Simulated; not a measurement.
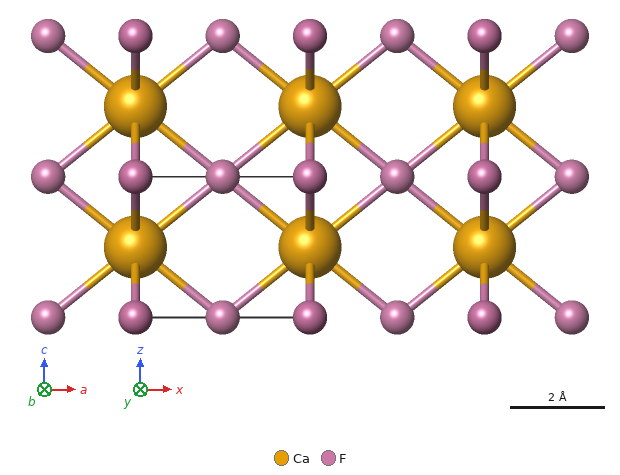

Solid CaF2 (P4/mmm): the ratio of the cell's length along z to its lengths across, counted as 1 for the reference, is changed at fixed volume (a c/a path), with the atoms kept at their fractional coordinates. x, y and z are the Cartesian axes of the input. The picture shows the reference cell. The picture is a ball-and-stick view of the cell of the calculation, repeated 2 × 1 × 2 with one cell outlined, seen along the b axis.

Computed with DFT r2SCAN, scalar-relativistic, plane waves, PAW. (plane-wave cutoff 500 eV; k-point mesh 8 × 8 × 8; occupations gaussian; smearing width 0.05 eV; no spin polarisation). Energies (free energies at the smearing named) are counted from the cell as listed in its source, which wasn't relaxed.

```
CELL_PARAMETERS angstrom
3.74957 0.00000 0.00000
0.00000 3.74957 0.00000
0.00000 0.00000 3.02289
ATOMIC_POSITIONS crystal
Ca 0.00000 0.00000 0.50000
F 0.00000 0.50000 0.00000
F 0.50000 0.00000 0.00000
```

### Predict the energy profile (the relative ratio: 0.80, 0.85, 0.92, 0.96, 1.00, 1.05, 1.10, 1.20, 1.30).

```
axial ratio over its reference value  ΔE (meV/atom)
                                0.80            280
                                0.85            146
                                0.92             37
                                0.96              8
                                1.00              0
                                1.05             15
                                1.10             55
                                1.20            202
                                1.30            427
```

The lowest computed point lies at the relative ratio 1.00 (0 meV/atom). The unrelaxed reference is under a pressure of −3.3 GPa. The distortion keeps the space group P4/mmm. At the relative ratio 1.30 the cell of the drawing goes a 3.750 → 3.436 Å, b 3.750 → 3.436 Å, c 3.023 → 3.601 Å.

As a plot:

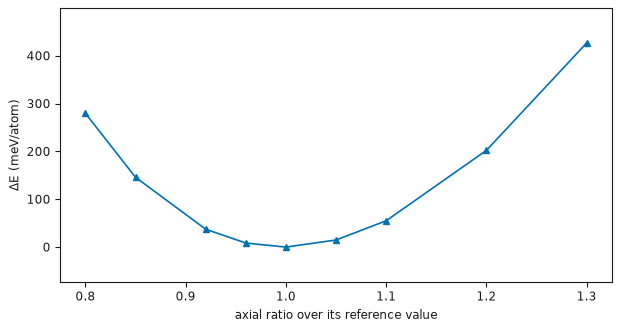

Timing: 9 of the runs behind this (r2SCAN single point; inputs of 3 atoms) needed 5.5 to 8.2 s of wall time each (median 6 s), on one thread of Arm Neoverse V2. Launch command: `dft run input.yaml --threads 1 --pin off --max-ram 2560MiB --backend cpu --events-out ev --progress --plain --runs-dir out`. The hosts were shared, and the program was a development build.
